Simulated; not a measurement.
**Ti4O5: one change and its effect**

System: Ti4O5 (9 atoms in the cell).
Method of run 1: DFT PBEsol, scalar-relativistic, plane waves, PAW, no spin polarisation.

The structure derives from a Materials Project entry. Text and figures count atoms from 1; the logs count them from 0 in places.

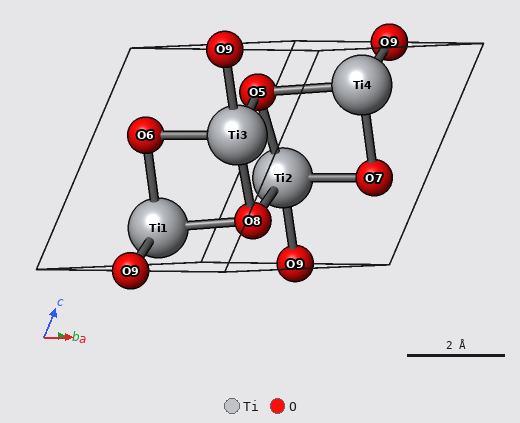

**Figure 1.** The input geometry (ball-and-stick view of the cell of the calculation, set on other vectors, seen at an oblique angle; atoms are numbered from 1 in the order of the input). An atom can appear more than once, as a periodic image.

Input file, run 1:
```yaml
crystal:
  lattice:
    - [-3.2719792173, 3.2719792173, 2.0615458143]
    - [3.2719792173, -3.2719792173, 2.0615458143]
    - [3.2719792173, 3.2719792173, -2.0615458143]
  atoms:
    - { symbol: Ti, position: [0.6070478066, 0.2153590664, 0.822406873] }
    - { symbol: Ti, position: [0.2153590664, 0.3929521934, 0.6083112598] }
    - { symbol: Ti, position: [0.7846409336, 0.6070478066, 0.3916887402] }
    - { symbol: Ti, position: [0.3929521934, 0.7846409336, 0.177593127] }
    - { symbol: O, position: [0.8595799323, 0.2590505179, 0.2156450296] }
    - { symbol: O, position: [0.3075578076, 0.091912778, 0.3994705856] }
    - { symbol: O, position: [0.6924421924, 0.908087222, 0.6005294144] }
    - { symbol: O, position: [0.091912778, 0.6924421924, 0.7843549704] }
    - { symbol: O, position: [0.5, 0.5, 0.0] }
basis:
  ecutwfc: 420
kpoints:
  mp_grid: { grid: [12, 12, 12] }
hamiltonian:
  xc: pbesol
scf:
  occupations: { method: gaussian, width: 0.15 }
output:
  forces: true
  stress: true
  eigenvalues: true
```

Command:
```bash
dft run input.yaml --threads 2 --pin off --max-ram 5120MiB --backend cpu --events-out ev --progress --plain --runs-dir out
```

Hardware: 2 threads of AMD EPYC (Zen 5), 32 GiB of memory available, shared host.

Output, shortened to warnings, some set-up lines, iterations and results (run 1):
```
Basis set: ecut = 420 eV, 1719 PW (Γ), exchange–correlation on 72×72×72 points (8 copies of the dense FFT grid, shifted against one another)
Symmetry: 1 space group operations
k-points: 868 of 1728 (time reversal used)
Initial density: superposition of atomic densities (neutral atoms: chi_scale 0, normalization atom), corrected by the library's trained network
[...]
SCF iter   1: F=—  HF=-12712.451467 eV  |F-HF|=—  |Δ(HF+E_count)|=         —  Δρ=1.70e-2  dr2=1.82e-1  ethr=1.77e-3  ⟨swp⟩=4.0  Hψ=151906  notcnv=0
SCF iter   2: F=—  HF=-12712.433304 eV  |F-HF|=—  |Δ(HF+E_count)|=   1.82e-2  Δρ=1.42e-2  dr2=1.11e-1  ethr=2.33e-4  ⟨swp⟩=2.5  Hψ=92638  notcnv=0  defer=1322
SCF iter   3: F=—  HF=-12712.400144 eV  |F-HF|=—  |Δ(HF+E_count)|=   3.32e-2  Δρ=8.34e-4  dr2=4.27e-4  ethr=1.42e-4  ⟨swp⟩=2.0  Hψ=66796  notcnv=0  defer=1322
SCF iter   4: F=—  HF=-12712.400243 eV  |F-HF|=—  |Δ(HF+E_count)|=   9.90e-5  Δρ=2.46e-4  dr2=4.53e-5  ethr=5.48e-7  ⟨swp⟩=2.4  Hψ=75651  notcnv=0  defer=1322
SCF iter   5: F=—  HF=-12712.400222 eV  |F-HF|=—  |Δ(HF+E_count)|=   2.11e-5  Δρ=5.34e-5  dr2=1.95e-6  ethr=5.81e-8  ⟨swp⟩=2.0  Hψ=71827  notcnv=0  defer=1322
SCF iter   6: F=—  HF=-12712.400223 eV  |F-HF|=—  |Δ(HF+E_count)|=   6.52e-7  Δρ=1.89e-5  dr2=2.82e-7  ethr=2.51e-9  ⟨swp⟩=2.1  Hψ=71680  notcnv=0  defer=1322
SCF iter   7: F=-12712.400223 eV  HF=-12712.400223 eV  |F-HF|=4.33e-9  |Δ(HF+E_count)|=   1.37e-8  Δρ=4.56e-6  dr2=1.54e-8  ethr=1.28e-10  ⟨swp⟩=11.7  Hψ=167835  notcnv=0
SCF 1 converged in 7 iterations: F = -12712.400223 eV  dr2 = 1.54e-8
SCF converged after 7 iterations
Free energy (F): -12712.400223 eV
Harris-Foulkes:  -12712.400223 eV  (|F-HF|=4.33e-9)
Internal energy: -12712.358561 eV  (E = F + TS)
E sigma→0 (E₀):  -12712.379392 eV
Entropy (-TS):   -0.041661 eV (-4.629 meV/atom)
Fermi energy:    15.641620 eV
--- Per-component energies (eV) ---
  E_band       = -489.327620
  E_kinetic    = 1983.013699
  E_local      = -4501.920409  (includes V_loc(G=0)·N_el)
  E_nonlocal   = 277.646750
  E_hartree    = 1788.686318
  E_xc         = -758.515385
  E_vxc        = -963.839572  (∫ρ·V_xc dr)
  E_paw        = -4853.097224  (= ΣΔE_a)
  E_vpaw       = -861.615801  (= ΣTr[D̂ρ^β])
  E_aug_tail   = 0.012715  (compensation charges beyond the density's cutoff)
  E_ewald      = -6648.919003
  E_core_change = 0.733977  (= ΣΔE_core)
  E_smearing   = -0.041661  (= −TS)
  E_closure    = 0.000000  (closes the sum)
  Σ components = -12712.400223   (vs F -12712.400223, Δ=0.00e0)
--- Forces (eV/Å), atoms counted from 1 ---
  atom   1  Ti    -0.00105289    -0.11843265    -0.06091061
  atom   2  Ti    -0.01380311     0.02694566    -0.13767856
  atom   3  Ti     0.02861326     0.04954736    -0.23897987
  atom   4  Ti    -0.09610864    -0.01417953    -2.26784951
  atom   5  O      0.06416960     0.02684269     2.85457404
  atom   6  O      0.03203726    -0.03607729    -0.03052399
  atom   7  O      0.02758461     0.02847682    -0.03386620
  atom   8  O     -0.02161880     0.00699600    -0.01680776
  atom   9  O     -0.01983092     0.02989394    -0.06794874
  max |Σ_I F_I| component: 1.30e-5 eV/Å
--- Stress (GPa, compression-positive) ---
        0.174078       0.261287       0.549531
        0.261287       0.534740       0.084198
        0.549531       0.084199       4.504479
  P = ⅓ Tr σ = 1.7378 GPa (17.378 kbar)
```

Run 2 used a changed input.

The two runs side by side:

| quantity | run 1 | run 2 |
| --- | --- | --- |
| outcome | converged | converged |
| free energy per atom (eV) | −1412.4889 | −1412.5158 |
| energy per atom, smearing taken to zero (eV) | −1412.4866 | −1412.5136 |
| gap on the mesh (eV) | 0.00 | 0.00 |
| pressure (GPa) | 1.74 | 0.21 |
| largest force (eV/Å) | 2.855 | 0.863 |
| SCF iterations | 7 | 7 |
| irreducible k-points | 868 | 868 |
| plane waves at Γ | 1719 | 1719 |
| wall time (shared host) | 51 s | 55 s |

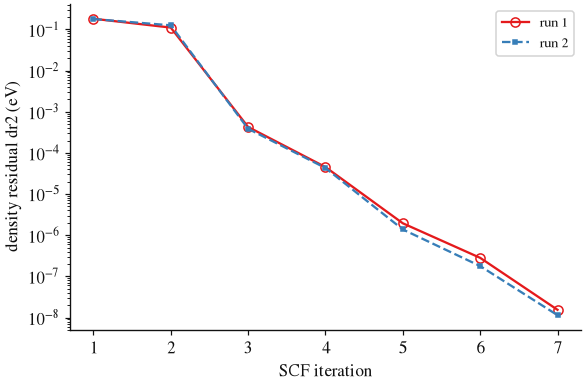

**Figure 2.** Convergence of the two runs: density residual dr2 against the SCF iteration. Run 1 takes 7 iterations in all, and run 2 takes 7.

What was changed in the input?

The change (lines with − go, lines with + come):
```diff
-    - { symbol: O, position: [0.8595799323, 0.2590505179, 0.2156450296] }
+    - { symbol: O, position: [0.8919100409, 0.2913806265, 0.2156450296] }
```

With the same functional and potentials, run 2 lies 26.8 meV per atom lower. The pressure goes from 1.74 to 0.21 GPa. The largest force goes from 2.855 to 0.863 eV/Å. The number of SCF iterations is the same.

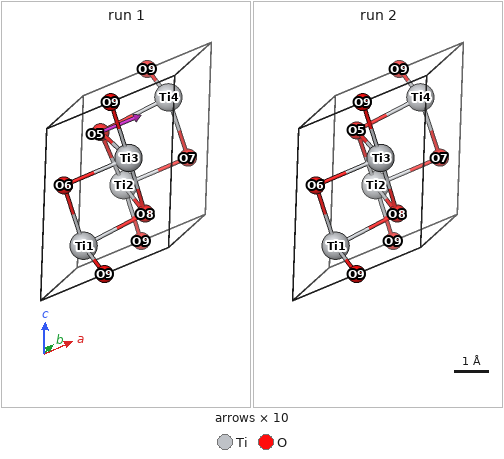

**Figure 3.** The two input geometries at one scale (ball-and-stick view of the cell of the calculation, set on other vectors, seen slightly off an axis). The pink arrows on the first give the shifts of the atoms relative to the cell, magnified 10 times. O5 moves most: 0.13 Å. Ti stays in place. The cell doesn't change. Among the contacts that change: Ti4–O5 2.269 → 2.136 Å, Ti1–O5 2.070 → 2.061 Å, Ti2–O5 2.097 → 2.088 Å, Ti3–O5 2.129 → 2.121 Å.

Output, shortened to warnings, some set-up lines, iterations and results (run 2):
```
Basis set: ecut = 420 eV, 1719 PW (Γ), exchange–correlation on 72×72×72 points (8 copies of the dense FFT grid, shifted against one another)
Symmetry: 1 space group operations
k-points: 868 of 1728 (time reversal used)
Initial density: superposition of atomic densities (neutral atoms: chi_scale 0, normalization atom), corrected by the library's trained network
[...]
SCF iter   1: F=—  HF=-12712.693133 eV  |F-HF|=—  |Δ(HF+E_count)|=         —  Δρ=1.69e-2  dr2=1.79e-1  ethr=1.77e-3  ⟨swp⟩=4.0  Hψ=151544  notcnv=0
SCF iter   2: F=—  HF=-12712.678760 eV  |F-HF|=—  |Δ(HF+E_count)|=   1.44e-2  Δρ=1.50e-2  dr2=1.26e-1  ethr=2.30e-4  ⟨swp⟩=2.1  Hψ=86749  notcnv=0  defer=1251
SCF iter   3: F=—  HF=-12712.641775 eV  |F-HF|=—  |Δ(HF+E_count)|=   3.70e-2  Δρ=8.27e-4  dr2=3.86e-4  ethr=1.62e-4  ⟨swp⟩=2.0  Hψ=66938  notcnv=0  defer=1251
SCF iter   4: F=—  HF=-12712.641880 eV  |F-HF|=—  |Δ(HF+E_count)|=   1.04e-4  Δρ=2.39e-4  dr2=4.30e-5  ethr=4.95e-7  ⟨swp⟩=2.2  Hψ=72569  notcnv=0  defer=1251
SCF iter   5: F=—  HF=-12712.641859 eV  |F-HF|=—  |Δ(HF+E_count)|=   2.03e-5  Δρ=4.88e-5  dr2=1.38e-6  ethr=5.51e-8  ⟨swp⟩=2.0  Hψ=71335  notcnv=0  defer=1251
SCF iter   6: F=—  HF=-12712.641860 eV  |F-HF|=—  |Δ(HF+E_count)|=   6.33e-7  Δρ=1.61e-5  dr2=1.78e-7  ethr=1.28e-10  ⟨swp⟩=12.3  Hψ=201016  notcnv=0
SCF iter   7: F=-12712.641860 eV  HF=-12712.641860 eV  |F-HF|=1.73e-9  |Δ(HF+E_count)|=   1.77e-8  Δρ=4.23e-6  dr2=1.14e-8  ethr=1.28e-10  ⟨swp⟩=5.4  Hψ=142813  notcnv=0
SCF 1 converged in 7 iterations: F = -12712.641860 eV  dr2 = 1.14e-8
SCF converged after 7 iterations
Free energy (F): -12712.641860 eV
Harris-Foulkes:  -12712.641860 eV  (|F-HF|=1.73e-9)
Internal energy: -12712.603224 eV  (E = F + TS)
E sigma→0 (E₀):  -12712.622542 eV
Entropy (-TS):   -0.038636 eV (-4.293 meV/atom)
Fermi energy:    15.652340 eV
--- Per-component energies (eV) ---
  E_band       = -489.483507
  E_kinetic    = 1981.803425
  E_local      = -4486.657918  (includes V_loc(G=0)·N_el)
  E_nonlocal   = 277.393970
  E_hartree    = 1781.381915
  E_xc         = -758.329121
  E_vxc        = -963.595710  (∫ρ·V_xc dr)
  E_paw        = -4852.816710  (= ΣΔE_a)
  E_vpaw       = -861.205588  (= ΣTr[D̂ρ^β])
  E_aug_tail   = 0.012735  (compensation charges beyond the density's cutoff)
  E_ewald      = -6656.125498
  E_core_change = 0.733977  (= ΣΔE_core)
  E_smearing   = -0.038636  (= −TS)
  E_closure    = 0.000000  (closes the sum)
  Σ components = -12712.641860   (vs F -12712.641860, Δ=0.00e0)
--- Forces (eV/Å), atoms counted from 1 ---
  atom   1  Ti     0.00202519    -0.00993923    -0.01710527
  atom   2  Ti    -0.00620901     0.00663184    -0.04453616
  atom   3  Ti     0.00798980     0.00390340    -0.07758713
  atom   4  Ti    -0.01235924    -0.00595076    -0.67515453
  atom   5  O      0.00880009     0.01240270     0.86312407
  atom   6  O     -0.00625705    -0.00163936    -0.01196882
  atom   7  O      0.01303599     0.00011883    -0.01203912
  atom   8  O     -0.00496299    -0.00862065    -0.00340103
  atom   9  O     -0.00206334     0.00309575    -0.02133262
  max |Σ_I F_I| component: 2.51e-6 eV/Å
--- Stress (GPa, compression-positive) ---
        0.028569       0.032580       0.163346
        0.032579       0.076388       0.014010
        0.163346       0.014010       0.524079
  P = ⅓ Tr σ = 0.2097 GPa (2.097 kbar)
```
